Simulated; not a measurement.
The calculation's input:

```
crystal:
  lattice:
    - [-5.7279123196, 5.7279123196, -5.7279123196]
    - [-5.7279123196, -5.7279123196, 5.7279123196]
    - [5.7279123196, 5.7279123196, 5.7279123196]
  atoms:
    - { symbol: B, position: [0.7404819505, 0.7471650922, 0.4896332161] }
    - { symbol: Al, position: [0.5, 0.0, 0.5] }
    - { symbol: Al, position: [0.5, 0.75, 0.75] }
    - { symbol: Al, position: [0.25, 0.25, 0.5] }
    - { symbol: Al, position: [0.25, 0.0, 0.75] }
    - { symbol: Al, position: [0.25, 0.75, 0.0] }
    - { symbol: Al, position: [0.0, 0.5, 0.5] }
    - { symbol: Al, position: [0.0, 0.25, 0.75] }
    - { symbol: Al, position: [0.0, 0.0, 0.0] }
    - { symbol: Al, position: [0.0, 0.75, 0.25] }
    - { symbol: Al, position: [0.75, 0.5, 0.75] }
    - { symbol: Al, position: [0.75, 0.25, 0.0] }
    - { symbol: Al, position: [0.75, 0.0, 0.25] }
    - { symbol: Al, position: [0.5, 0.5, 0.0] }
    - { symbol: Al, position: [0.5, 0.25, 0.25] }
    - { symbol: Al, position: [0.25, 0.5, 0.25] }
    - { symbol: As, position: [0.001507057, -0.0024821619, 0.7523297863] }
    - { symbol: As, position: [0.75, 0.25, 0.75] }
    - { symbol: As, position: [0.75, 0.0, 0.0] }
    - { symbol: As, position: [0.5, 0.5, 0.75] }
    - { symbol: As, position: [0.5, 0.25, 0.0] }
    - { symbol: As, position: [0.5, 0.0, 0.25] }
    - { symbol: As, position: [0.25, 0.75, 0.75] }
    - { symbol: As, position: [0.25, 0.5, 0.0] }
    - { symbol: As, position: [0.25, 0.25, 0.25] }
    - { symbol: As, position: [0.25, 0.0, 0.5] }
    - { symbol: As, position: [0.0, 0.75, 0.0] }
    - { symbol: As, position: [0.0, 0.5, 0.25] }
    - { symbol: As, position: [0.0, 0.25, 0.5] }
    - { symbol: As, position: [0.7390259092, 0.7425841963, 0.2396131317] }
    - { symbol: As, position: [0.750661979, 0.4971788968, 0.4992923142] }
    - { symbol: As, position: [0.5104390303, 0.760664092, 0.5058278179] }
  host:
    lattice:
      - [0.0, 2.8639561598, 2.8639561598]
      - [2.8639561598, 0.0, 2.8639561598]
      - [2.8639561598, 2.8639561598, 0.0]
    atoms:
      - { symbol: Al, position: [0.0, 0.0, 0.0] }
      - { symbol: As, position: [0.75, 0.75, 0.75] }
basis:
  ecutwfc: 420
  xc_grid: 2
kpoints:
  mp_grid: { grid: [2, 2, 2], shift: [0.5, 0.5, 0.5] }
hamiltonian:
  xc: pbe
scf:
  occupations: { method: gaussian, width: 0.01 }
output:
  forces: true
  stress: false
  eigenvalues: true
  charged_corrections:
    defect_position: [0.75, 0.75, 0.5]
    epsilon: [[11.5641, 0.0, 0.0], [0.0, 11.5641, 0.0], [0.0, 0.0, 11.5641]]
  write_density: true
  write_potential: true
  elf: true
  volumetric_format: npy
relax:
  adjacent_minimum: "off"
  f_tol: 0.025
  max_steps: 45
```

Command:

```sh
dft run input.yaml --threads 4 --pin off --max-ram 10240MiB --backend cpu --events-out ev --progress --plain --runs-dir out
```

The fields are those of the run's last geometry, not of the input's.

Computed with an electronic-structure code, DFT PBE, scalar-relativistic, plane waves, PAW.

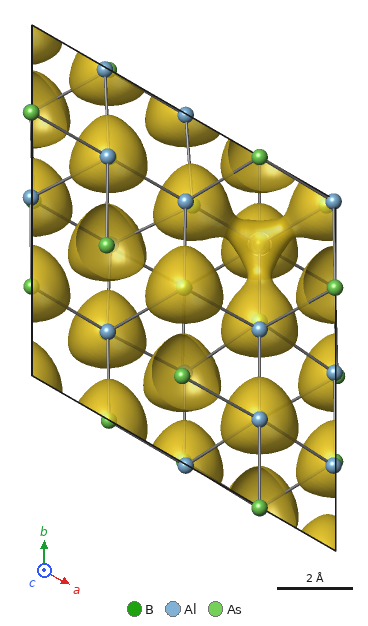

Al15BAs16 (cell with a defect). Isosurface of the valence charge density (pseudo) at 0.5 e/Å³ (yellow), seen along the c axis. Sticks mark near contacts.

Core electrons are frozen (PAW), and the valence fields are smoothed inside the atomic spheres.

> Which contacts does the surface bridge?

At this value the density breaks into separate islands; it holds about 70 % of the electrons treated as valence. It bridges the sampled B–As (2.19 Å) contacts, where the density stays above the isovalue. It is pinched off along the sampled Al–As (2.48 Å) and Al–As (2.53 Å) contacts. On the grid the lowest density along these lines, outside the cores, is 0.6 e/Å³ (B–As, 2.19 Å), 0.34 e/Å³ (Al–As, 2.48 Å) and 0.33 e/Å³ (Al–As, 2.53 Å).

The PBE relaxation behind this (32 atoms in its input) took 93 s of wall time on 4 threads of Arm Neoverse V2, with a peak memory of 2.5 GiB. The machine was shared, and the program was a development build.
